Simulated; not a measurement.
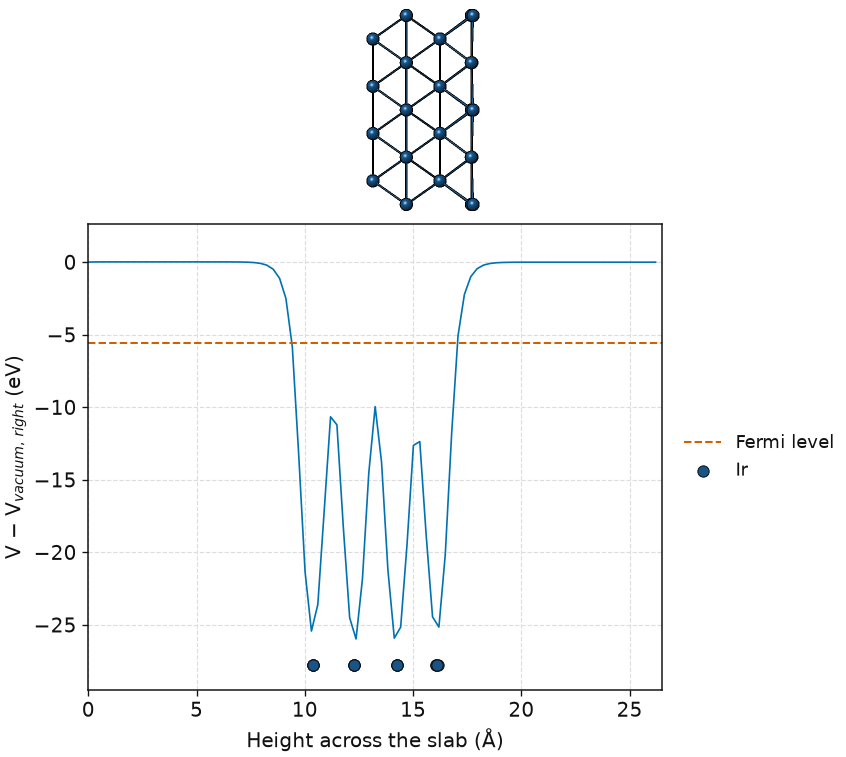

Plane-averaged electrostatic potential energy of an electron across the slab; circles at the bottom mark the heights of the atoms. The structure is drawn too.

This input was run:

```
crystal:
  lattice:
    - [5.4739356049, 0.0, 0.0]
    - [0.0, 5.4739356049, 0.0]
    - [0.0, 0.0, 26.496185479]
  atoms:
    - { symbol: Ir, position: [0.25, 0.25, 0.3019302536] }
    - { symbol: Ir, position: [0.25, 0.75, 0.3019302536] }
    - { symbol: Ir, position: [0.75, 0.25, 0.3019302536] }
    - { symbol: Ir, position: [0.75, 0.75, 0.3019302536] }
    - { symbol: Ir, position: [0.5, 0.5, 0.3749720314] }
    - { symbol: Ir, position: [0.5, 0.0, 0.3749720314] }
    - { symbol: Ir, position: [0.0, 0.5, 0.3749720314] }
    - { symbol: Ir, position: [0.0, 0.0, 0.3749720314] }
    - { symbol: Ir, position: [0.7503210503, 0.7505665593, 0.448431758] }
    - { symbol: Ir, position: [0.7510496815, 0.2487008514, 0.448528076] }
    - { symbol: Ir, position: [0.248190956, 0.7515503675, 0.448519034] }
    - { symbol: Ir, position: [0.2477011377, 0.2486750143, 0.4485099425] }
    - { symbol: Ir, position: [0.0044085216, 0.0008602727, 0.5207955479] }
    - { symbol: Ir, position: [0.0009313051, 0.5000208293, 0.517109] }
    - { symbol: Ir, position: [0.5004824204, 2.28775e-05, 0.5173248564] }
    - { symbol: Ir, position: [0.5012440145, 0.5002317798, 0.5180501184] }
basis:
  ecutwfc: 420
kpoints:
  mp_grid: { grid: [4, 4, 1] }
hamiltonian:
  xc: pbe
scf:
  occupations: { method: gaussian, width: 0.1 }
output:
  forces: true
  eigenvalues: true
  write_density: true
  volumetric_format: npy
efield:
  axis: 3
  dipole_correction: true
  ramp_width: 0.04
```

Run as:
```bash
dft run input.yaml --threads 4 --pin off --max-ram 10240MiB --backend cpu --events-out ev --progress --plain --runs-dir out
```

**What is the work function?**

The work function is 5.59 eV on the top face and 5.61 eV on the bottom face. The two vacuum levels nearly agree, so the slab has next to no dipole along its normal.

**How thick are slab and vacuum?**

The outermost atoms are 5.8 Å apart, which leaves 20.7 Å of vacuum in a cell 26.5 Å high.

The atoms aren't at rest in this cell (largest force 0.9 eV/Å), so the relaxed material can differ. Spin-orbit coupling is left out, which matters for Ir.

Cost: the PBE single point behind this (16 atoms in its input) took 21 s (wall time) on 4 threads of Intel Xeon 6975P-C (Granite Rapids), with a peak memory of 2.9 GiB. The host was shared, so the time is rough. The program was a development build.
